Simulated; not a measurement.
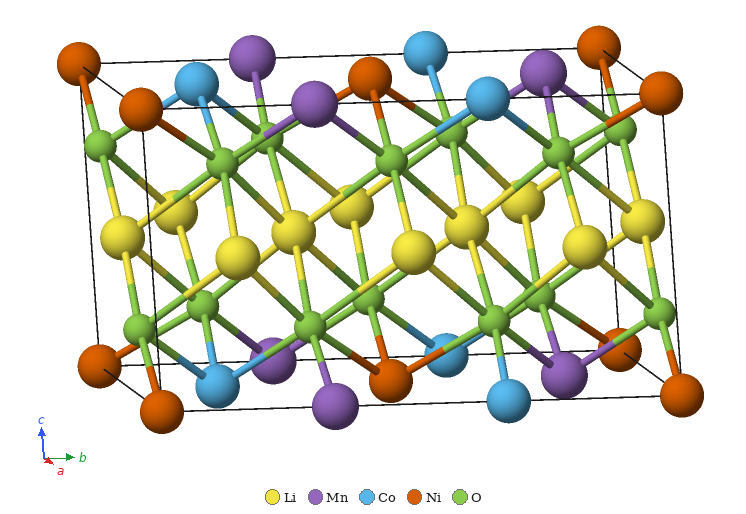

A ball-and-stick rendering, viewed slightly off an axis. Lines trace the edges of the conventional unit cell.

Unit-cell dimensions: a = 4.988 Å, b = 8.633 Å, c = 5.006 Å, α = 90.00°, β = 109.49°, γ = 90.00°.

The composition is Li₃MnCoNiO₆.

**What lattice type does the structure have?**

Base-centred monoclinic.

**How is Li coordinated?**

Each Li has six O in a distorted octahedral arrangement at about 2.0 to 2.2 Å. Some metal-metal contacts may not be counted.

**In how many dimensions do the bonds extend?**

With all bonds counted the structure is a three-dimensional framework. Leaving out the bonds to Li, what remains is MnCoNiO6 layers parallel to (001).

The structure was taken from a structure based on an entry of the Materials Project. The geometry comes from a coarse first relaxation with DFT PBE+U+D3(BJ), scalar-relativistic, plane waves, PAW.

Cost: the PBE+U+D3(BJ) cell relaxation behind this (12 atoms in its input) needed 10 min of wall time on 2 threads of Arm Neoverse V1, with a peak memory of 1.1 GiB. The host was shared, so the time is rough. The program was a development build.
